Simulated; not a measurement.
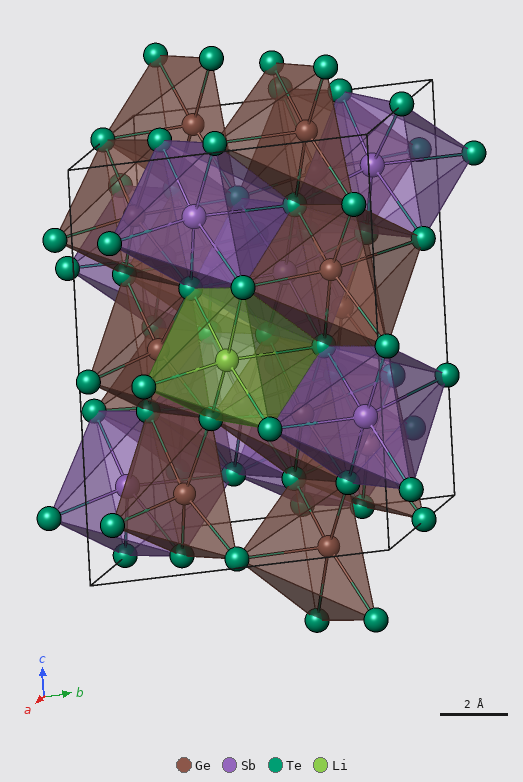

Figure 1. The structure as given in the input (polyhedral view of the cell of the calculation, seen slightly off an axis; polyhedra are completed across the faces of the cell). An atom can appear more than once, as a periodic image.

# Run report: LiGe12Sb8Te24 (charge +1), single-point calculation (part 1 of 2)

The run: single-point calculation of LiGe12Sb8Te24 (defect cell, 45 atoms in the cell, total charge +1). Method and program: DFT PBE, scalar-relativistic, plane waves, PAW, spin-polarised.

The structure derives from a Materials Project entry.

## Input file
```yaml
crystal:
  lattice:
    - [-2.642225, 6.09615, 8.154663]
    - [-2.642225, -6.09615, 8.154663]
    - [10.918211, 0.0, 8.154663]
  atoms:
    - { symbol: Ge, position: [0.3357396134, 0.798562208, 0.1825444733] }
    - { symbol: Ge, position: [0.8321787009, 0.2914564334, 0.1740339432] }
    - { symbol: Ge, position: [0.3487817774, 0.3138268133, 0.6796356271] }
    - { symbol: Ge, position: [0.8602527636, 0.8243529375, 0.6712170227] }
    - { symbol: Ge, position: [0.2856479961, 0.2614548905, -0.0064897502] }
    - { symbol: Ge, position: [0.7776031247, 0.7491340636, 0.0009255686] }
    - { symbol: Ge, position: [0.2407510581, 0.7148595375, 0.5082159769] }
    - { symbol: Ge, position: [0.7329777401, 0.208005069, 0.5153670967] }
    - { symbol: Ge, position: [0.2059291585, 0.1657067721, 0.3174143303] }
    - { symbol: Ge, position: [0.6958888645, 0.6682713184, 0.3161840185] }
    - { symbol: Ge, position: [0.1702984509, 0.6362415756, 0.8336448146] }
    - { symbol: Ge, position: [0.6643153983, 0.1354742227, 0.8346499611] }
    - { symbol: Sb, position: [0.9569610299, 0.9355967362, 0.3210284475] }
    - { symbol: Sb, position: [0.455239301, 0.418165226, 0.329814469] }
    - { symbol: Sb, position: [0.8903607006, 0.3859060821, 0.8406605981], spin: 0.08 }
    - { symbol: Sb, position: [0.3863150251, 0.8728842086, 0.8563407275], spin: 0.09 }
    - { symbol: Sb, position: [0.5735200165, 0.044571066, 0.1794193116] }
    - { symbol: Sb, position: [0.0632773181, 0.53459313, 0.1822536879] }
    - { symbol: Sb, position: [0.6095877065, 0.6141923089, 0.6498718413], spin: 0.06 }
    - { symbol: Sb, position: [0.1041528141, 0.0995303716, 0.6639410341], spin: 0.06 }
    - { symbol: Te, position: [0.0960097233, 0.1060443509, 0.1486784181] }
    - { symbol: Te, position: [0.5899877024, 0.603015292, 0.1524010319] }
    - { symbol: Te, position: [0.0772278659, 0.5787223221, 0.6779861061] }
    - { symbol: Te, position: [0.5697764588, 0.0710579361, 0.6867207715] }
    - { symbol: Te, position: [0.4839229658, 0.0039308551, 0.0048052036] }
    - { symbol: Te, position: [-0.033335945, 0.4850316991, 0.0181769132] }
    - { symbol: Te, position: [0.4961752973, 0.5190324686, 0.4944689424] }
    - { symbol: Te, position: [0.0016449926, 0.030010367, 0.4879224432] }
    - { symbol: Te, position: [0.3447587633, 0.3475464085, 0.1527335496] }
    - { symbol: Te, position: [0.8444197548, 0.8395625266, 0.1552226791] }
    - { symbol: Te, position: [0.3014198552, 0.8219905389, 0.6871261912] }
    - { symbol: Te, position: [0.8192599694, 0.3458434454, 0.6621307405], spin: 0.2 }
    - { symbol: Te, position: [0.7263923141, 0.2478526406, 0.014899442] }
    - { symbol: Te, position: [0.2196797503, 0.7407664595, 0.0241955071] }
    - { symbol: Te, position: [0.7628606668, 0.7655543564, 0.4800824514] }
    - { symbol: Te, position: [0.2459608046, 0.2691534519, 0.4877481341], spin: 0.2 }
    - { symbol: Te, position: [0.3966284011, 0.9069163122, 0.3487899782] }
    - { symbol: Te, position: [0.8832325139, 0.404573816, 0.351795604] }
    - { symbol: Te, position: [0.4156046539, 0.4242993078, 0.8199671371] }
    - { symbol: Te, position: [0.9090409656, 0.9231992688, 0.8260980668] }
    - { symbol: Te, position: [0.1609116761, 0.6622297187, 0.3410186009] }
    - { symbol: Te, position: [0.6418583951, 0.1423774509, 0.3609680236] }
    - { symbol: Te, position: [0.1760869998, 0.1649296946, 0.8322429705] }
    - { symbol: Te, position: [0.6877050473, 0.6767645801, 0.8174000809] }
    - { symbol: Li, position: [-0.01083816, 0.4924243068, 0.4989465344], spin: 0.2 }
magnetization:
  spin_polarized: true
total_charge: 1
basis:
  ecutwfc: 420
  fft_grid_basis: typed
kpoints:
  mp_grid: { grid: [1, 1, 1] }
hamiltonian:
  xc: pbe
  pseudopotentials: { kind: paw }
scf:
  occupations: { method: gaussian, width: 0.05 }
output:
  forces: true
  stress: false
  eigenvalues: true
  bader: true
  write_density: true
  volumetric_format: npy
  populations: true
```

Hardware: 8 threads of Arm Neoverse N1, 98 GiB of memory available, shared host.

Run as:
```bash
dft run input.yaml --threads 8 --pin off --max-ram 16384MiB --backend cpu --events-out ev --progress --plain --runs-dir out
```

## Output
```
Engine: dft, aarch64-unknown-linux-gnu
Pseudopotentials: kind: paw
Pseudopotential: Ge, paw, valence charge 14, recommended cutoff 420 eV (normal), Ge.paw
Pseudopotential: Sb, paw, valence charge 15, recommended cutoff 420 eV (normal), Sb.paw
Pseudopotential: Te, paw, valence charge 16, recommended cutoff 420 eV (normal), Te.paw
Pseudopotential: Li, paw, valence charge 3, recommended cutoff 420 eV (normal), Li.paw
Functional definition: PBE
  parameter kappa = 0.804
  parameter beta = 0.06672455060314922
  exchange = pbe_x(kappa = kappa, mu = beta*pi^2/3)
  correlation = pbe_c(beta = beta)
Crystal: 45 atoms, lattice volume = 1348.234 Å³
Basis set: ecut = 420 eV, 26395 PW (Γ), exchange–correlation on 144×144×192 points (8 copies of the dense FFT grid, shifted against one another)
Bands: 405, of which v1, the nominal top of the filled ones, is band 337 counted from 1 (336 counted from 0)
Symmetry: 1 space group operations
Space group: P1 (ITA 1), of the structure as read, at distance tolerance 1.1e-4 Å
Magnetic group: BNS 1.1 (UNI 1), of the structure as read, at distance tolerance 1.1e-4 Å
k-points: 1
Non-local potential: Ge, projectors of the file, l = 0: 2, l = 1: 2, l = 2: 3, l = 3: 1
Non-local potential: Sb, projectors of the file, l = 0: 2, l = 1: 2, l = 2: 2, l = 3: 2
Non-local potential: Te, projectors of the file, l = 0: 2, l = 1: 2, l = 2: 2, l = 3: 2
Non-local potential: Li, projectors of the file, l = 0: 3, l = 1: 2, l = 2: 1
PAW form: soft (Blöchl's): semilocal exchange-correlation on the pseudo side does not see the compensation charge
PAW one-centre angular grid: Ge, 590 points (default); XC on 64 Gauss nodes
PAW one-centre angular grid: Sb, 590 points (default); XC on 64 Gauss nodes
PAW one-centre angular grid: Te, 590 points (default); XC on 64 Gauss nodes
PAW one-centre angular grid: Li, 110 points (default); XC on 64 Gauss nodes
Initial density: superposition of atomic densities (chi_scale 0.1, normalization cell, long waves kept (reshape's long-wave potential 0.10 eV rms))
Starting moments: Σ|m| = 0.89 μB on 7 of 45 sites
Initial wavefunctions: pseudopotential atomic-orbital guess
Functional: x = pbe(κ = 0.804, μ = 0.2195149727645171), c = pbe(β = 0.06672455060314922)
iter 1 solved again at ethr=1.57e-3 eV; its pass at ethr=3.10e-3 eV (dr2=1.06e1 eV) is discarded
SCF iter   1: F=—  HF=-271151.902161 eV  |F-HF|=—  |Δ(HF+E_count)|=         —  Δρ=9.19e-3 (↑8.57e-3 ↓9.19e-3)  dr2=1.06e1  dr2_m=1.45e-1  M=0.000 μB ∫|m|=0.103 μB  β_m=0.30  ethr=1.57e-3  ⟨swp⟩=4.0  Hψ=4000  notcnv=0
preconditioner: auto → Resta (q_TF=auto, 2.431 Å⁻¹)  ε∞=4.5  [insulator: Δε(μ)=0.749 eV  Ē_g=8.277 eV  σ=0.050 eV  W_gap=1.00  n_scr=320 (ndim 8)  ℏωp=15.4 eV  f_vac=0.022  D(μ)=0.00/eV (n_scr^D=0)  ε∞_Penn≈4.5]
spin=Collinear: Resta preconditioning applied to the charge; magnetization (m = ρ↑ − ρ↓) channel mixes plain (no charge-response kernel on spin).
SCF iter   2: F=—  HF=-271150.703426 eV  |F-HF|=—  |Δ(HF+E_count)|=    1.20e0  Δρ=6.50e-3 (↑6.08e-3 ↓6.50e-3)  dr2=3.45e0  dr2_m=7.19e-2  M=0.000 μB ∫|m|=0.079 μB  β_m=0.30  ethr=1.57e-3  ⟨swp⟩=4.0  Hψ=965  notcnv=0
SCF iter   3: F=—  HF=-271150.204851 eV  |F-HF|=—  |Δ(HF+E_count)|=   4.99e-1  Δρ=3.40e-3 (↑3.12e-3 ↓3.40e-3)  dr2=4.58e-1  dr2_m=3.58e-2  M=0.000 μB ∫|m|=0.062 μB  β_m=0.30  ethr=5.12e-4  ⟨swp⟩=6.0  Hψ=2154  notcnv=0  defer=2
SCF iter   4: F=—  HF=-271150.195950 eV  |F-HF|=—  |Δ(HF+E_count)|=   8.90e-3  Δρ=1.90e-3 (↑1.74e-3 ↓1.90e-3)  dr2=1.19e-1  dr2_m=1.78e-2  M=0.000 μB ∫|m|=0.048 μB  β_m=0.30  ethr=6.80e-5  ⟨swp⟩=2.0  Hψ=862  notcnv=0  defer=13
SCF iter   5: F=—  HF=-271150.203979 eV  |F-HF|=—  |Δ(HF+E_count)|=   8.03e-3  Δρ=9.30e-4 (↑9.27e-4 ↓9.30e-4)  dr2=1.29e-2  dr2_m=8.88e-3  M=0.000 μB ∫|m|=0.037 μB  β_m=0.30  ethr=1.76e-5  ⟨swp⟩=2.0  Hψ=1118  notcnv=0  defer=13
SCF iter   6: F=—  HF=-271150.206769 eV  |F-HF|=—  |Δ(HF+E_count)|=   2.79e-3  Δρ=6.39e-4 (↑6.39e-4 ↓6.33e-4)  dr2=3.47e-3  dr2_m=4.44e-3  M=0.000 μB ∫|m|=0.028 μB  β_m=0.30  ethr=1.92e-6  ⟨swp⟩=2.0  Hψ=1358  notcnv=0  defer=13
SCF iter   7: F=—  HF=-271150.208283 eV  |F-HF|=—  |Δ(HF+E_count)|=   1.51e-3  Δρ=4.42e-4 (↑4.42e-4 ↓4.35e-4)  dr2=8.93e-4  dr2_m=2.22e-3  M=0.000 μB ∫|m|=0.022 μB  β_m=0.30  ethr=5.15e-7  ⟨swp⟩=2.0  Hψ=1358  notcnv=0  defer=13
Mixer restart at iter 7: flushing history
spin-set hold released at iteration 7 (site moments contracting): the magnetisation degrees of freedom join the quasi-Newton model from the next iteration; the mixer history was flushed
SCF iter   8: F=—  HF=-271150.208871 eV  |F-HF|=—  |Δ(HF+E_count)|=   5.88e-4  Δρ=3.14e-4 (↑3.14e-4 ↓3.10e-4)  dr2=5.14e-4  dr2_m=1.11e-3  M=0.000 μB ∫|m|=0.017 μB  β_m=0.65  ethr=1.32e-7  ⟨swp⟩=2.0  Hψ=1010  notcnv=0  defer=13
SCF iter   9: F=—  HF=-271150.209709 eV  |F-HF|=—  |Δ(HF+E_count)|=   8.38e-4  Δρ=2.84e-5 (↑2.84e-5 ↓2.72e-5)  dr2=2.64e-4  dr2_m=4.81e-7  M=0.000 μB ∫|m|=0.003 μB  β_m=0.61  ethr=7.62e-8  ⟨swp⟩=2.0  Hψ=1358  notcnv=0  defer=13
SCF iter  10: F=—  HF=-271150.209737 eV  |F-HF|=—  |Δ(HF+E_count)|=   2.75e-5  Δρ=1.81e-5 (↑1.81e-5 ↓1.74e-5)  dr2=3.35e-5  dr2_m=5.42e-7  M=0.000 μB ∫|m|=0.002 μB  β_m=0.80  ethr=3.91e-8  ⟨swp⟩=2.0  Hψ=814  notcnv=0  defer=13
SCF iter  11: F=—  HF=-271150.210114 eV  |F-HF|=—  |Δ(HF+E_count)|=   3.77e-4  Δρ=8.53e-6 (↑8.53e-6 ↓8.33e-6)  dr2=2.05e-5  dr2_m=3.29e-8  M=0.000 μB ∫|m|=0.001 μB  β_m=0.79  ethr=4.97e-9  ⟨swp⟩=2.0  Hψ=1484  notcnv=0  defer=126
SCF iter  12: F=—  HF=-271150.210119 eV  |F-HF|=—  |Δ(HF+E_count)|=   4.87e-6  Δρ=2.09e-6 (↑2.09e-6 ↓1.97e-6)  dr2=1.26e-6  dr2_m=2.30e-9  M=0.000 μB ∫|m|=0.000 μB  β_m=0.77  ethr=3.05e-9  ⟨swp⟩=2.0  Hψ=833  notcnv=0  defer=126
SCF iter  13: F=—  HF=-271150.210119 eV  |F-HF|=—  |Δ(HF+E_count)|=   3.83e-7  Δρ=1.12e-6 (↑1.05e-6 ↓1.12e-6)  dr2=6.26e-7  dr2_m=1.02e-9  M=0.000 μB ∫|m|=0.000 μB  β_m=0.67  ethr=1.87e-10  ⟨swp⟩=2.0  Hψ=868  notcnv=0  defer=126
SCF iter  14: F=-271150.210120 eV  HF=-271150.210119 eV  |F-HF|=5.12e-8  |Δ(HF+E_count)|=   1.35e-8  Δρ=5.51e-7 (↑5.51e-7 ↓5.50e-7)  dr2=3.60e-8  dr2_m=5.12e-10  M=0.000 μB ∫|m|=0.000 μB  ethr=1.48e-11  ⟨swp⟩=11.5  Hψ=3985  notcnv=0
SCF 1 converged in 14 iterations: F = -271150.210120 eV  dr2 = 3.60e-8
  greatest PAW one-centre occupation: 1.000 electrons in one spin orbital (limit 2), on the Li atom at site 44 (counted from 0), in its partial waves of l = 0
```

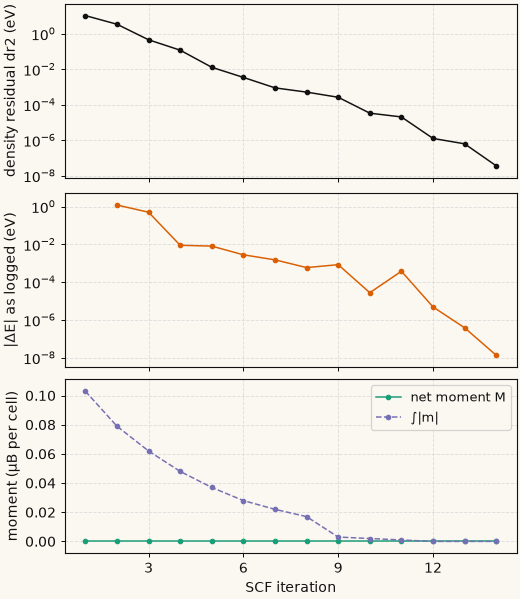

Figure 2. Convergence of the self-consistent field: density residual dr2, size of the energy change and magnetic moment against the SCF iteration. The residual falls at every step. The net moment stays at 0.0 μB per cell, and ∫|m| falls to zero.

```
WARN: the starting moments were not kept: the SCF closed with an absolute magnetisation of 1.0e-4 μB, where they sum to 0.89 μB in size (7 sites). That is at most 0.1 of that sum. Measured as dr2_m measures the in/out step, that magnetisation stands 6.4e-11 eV from none, at or under the dr2_threshold of 1.0e-7 eV: it is no larger than a step whose dr2_m would equal this threshold. The system may hold no moment; this SCF shows only that its start led to no more than that. To try another start: raise the starting moments (crystal.atoms[].spin, magnetization.per_species, magnetization.initial_magnetization, or on a non-collinear deck that types none of these the spinor_matrix: blocks that start its atoms; where the total moment is fixed, keep their sum and leave initial_magnetization as it is; typed ones take the place of any that the run laid by itself, positive ones on a crystal's lanthanoids without a Hubbard term where scf.initial_density.shell_occupations: [] is typed) or, if the notice of its spin-set hold's release reads "site moments contracting" or "site moments show no strong build", lengthen the hold (scf.mixing.spin_hold: { on: { confirm: 4 } }). Each may lead to a state that holds a moment. A second SCF, from the converged charge density, with the starting moments and any scf.initial_density.shell_occupations laid on it anew, would have followed, and was not run: the deck does not ask for one (magnetization.retry_lost_moments is false, the default). To let it run, set magnetization.retry_lost_moments: true and run the deck again, where that key's refused combinations let it; where memory then withholds it, that run's warning says so.
SCF converged after 14 iterations
Magnetization: 0.0000 μB (337.0000 up, 337.0000 down)
Absolute magnetization: 0.0001 μB (∫|ρ↑−ρ↓|, with the PAW one-centre terms)
Spin contamination: 0.0000 ħ² per cell (⟨S²⟩ above its minimum at these occupations)
Per-site moments (μB) at R_I (Å): [(3.6408571551703695e-7, 1.1525930261719102), (-6.874617924491207e-8, 1.1610065931377713), (-1.330542741600876e-7, 1.1602270394480663), (-4.198551782153562e-7, 1.157297920363809), (2.273217353178262e-7, 1.163218636624943), (2.479971068528904e-7, 1.166963739736346), (-2.109038915748602e-8, 1.1521839766565964), (5.8196975536785766e-8, 1.1646016771846754), (1.0498328971580389e-6, 1.1572874202209047), (-2.2804037735203442e-7, 1.1681489335351536), (3.5112548959866747e-7, 1.1558894902337757), (4.7031765326695953e-7, 1.1464791612934455), (4.693258145780438e-7, 1.1979731373228593), (4.841902411131716e-7, 1.1958137552328776), (-1.302097847059916e-6, 1.1924895444676828), (-3.0768469453387495e-6, 1.1710072041000243), (-9.15037445644658e-9, 1.212700065899227), (3.977698665719313e-9, 1.199640323354252), (-1.9243115464662405e-6, 1.1868280404123184), (-7.355975318860068e-7, 1.1946933237799868), (2.8741374222240393e-7, 1.1610065931377713), (4.5660767424381535e-7, 1.1525930261719102), (5.195961103321414e-7, 1.1651183959814648), (3.865368891453206e-7, 1.1464791612934455), (7.31356052153831e-7, 1.163218636624943), (2.4931220320618497e-7, 1.166963739736346), (8.966292792999613e-8, 1.1521839766565964), (1.0278267761525429e-7, 1.1646016771846754), (-1.1573559121225671e-7, 1.1685637562518099), (-1.7294730260413876e-7, 1.1729635899537778), (1.7332086382786876e-6, 1.1652276687334884), (-4.8639247188767894e-6, 1.1924895444676828), (1.9955879089298776e-6, 1.186715949912813), (2.132136063139059e-6, 1.1710072041000243), (2.6935064141716537e-6, 1.1868280404123184), (-6.157221947869693e-6, 1.2126709918145129), (3.9661285046587476e-7, 1.1572874202209047), (1.1375158896814815e-6, 1.1681489335351536), (2.3462066255549197e-7, 1.1558894902337757), (6.983772681149081e-7, 1.1543769972204794), (2.561537968512387e-7, 1.1754552863288106), (-7.88507727033692e-9, 1.1724701675657898), (1.9512983434470427e-6, 1.1848019549858626), (2.1009570487578543e-6, 1.1666088579810217), (-3.151322772975366e-6, 1.198122371545198)]
Free energy (F): -271150.210120 eV
Harris-Foulkes:  -271150.210119 eV  (|F-HF|=5.12e-8)
Internal energy: -271150.210120 eV  (E = F + TS)
E sigma→0 (E₀):  -271150.210120 eV
Fermi energy:    8.644723 eV
```

Time and hardware: the run behind this (45 atoms in its input) took 1.8 min on 8 threads of Arm Neoverse N1. The machine was shared, and the program was a development build.
